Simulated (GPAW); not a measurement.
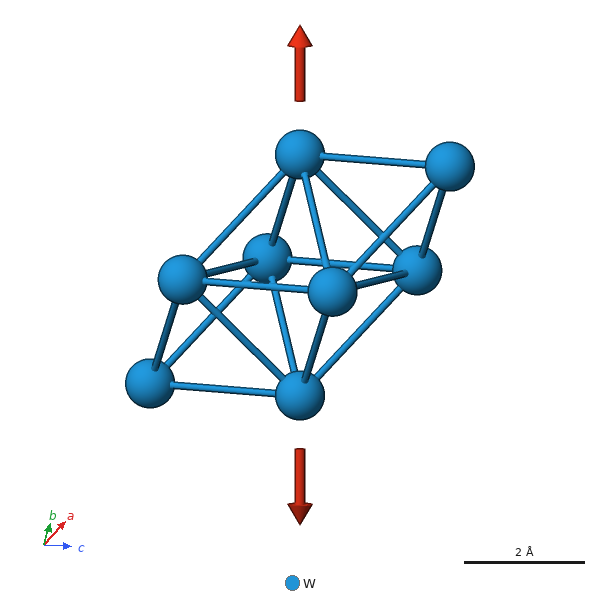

W, face-centred cubic (Cu type), space group Fm-3m (No. 225). The run's cell of 1 atom is drawn unstrained, with atoms on its boundary repeated; the arrows mark the Cartesian direction z, along which it is stretched or compressed while the other dimensions are held. The atoms keep their fractional positions. The cell is a structure as deposited in the Crystallography Open Database. This isn't the form of W at room conditions, which is bcc.

Alike in all runs: GPAW 26.7.0; functional PBEsol; potentials PAW data sets generated in the run's folder for this functional; cutoff 600 eV; k mesh 11 × 11 × 11 on the run's cell of 1 atom; occupations fermi-dirac, width 0.05 eV; no spin polarisation; no spin-orbit coupling. Stress is positive in compression, averaged over the directions named.

| strain (%) | ΔE (meV/atom) | stress along z (GPa) | stress across, x/y (GPa) |
| --- | --- | --- | --- |
| −4 | -46.3 | -9.66 | 1.99 |
| −2 | -24.7 | -10.98 | -6.03 |
| −1 | ? | ? | ? |
| 0 | 0.0 | -13.06 | -13.06 |
| +1 | 14.2 | -13.90 | -16.37 |
| +2 | 28.9 | -14.70 | -19.50 |
| +4 | 61.4 | -16.82 | -24.74 |

### Fit the stress along the strain with a parabola, read off its slope at zero strain, and fill in the missing row.

The slope at zero strain is -90 GPa per unit strain, so the clamped-ion stiffness of this cell along z (C33 in these Cartesian axes) is about 90 GPa. The fit puts the stress at −1 % at -12.02 GPa. The run gave -11.97 GPa along, -9.67 GPa across and ΔE = -13.0 meV/atom.

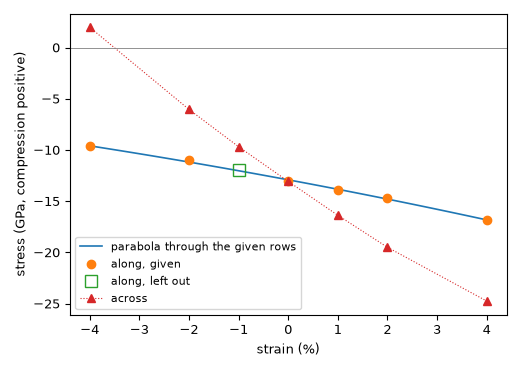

Stress against strain.

Caveat: the density grid can change from cell to cell, which puts small steps into energies and stress; the slope belongs to a cell under 13 GPa of tension, not to the crystal at rest; spin-orbit coupling is left out, which matters for W, if less for volumes and forces than for levels.

Timing: 7 timed runs behind this (PBEsol single point) took 17 to 31 s of wall time each (median 31 s), on one thread of Arm Neoverse V1. The hosts were shared with other jobs, which can slow a run.
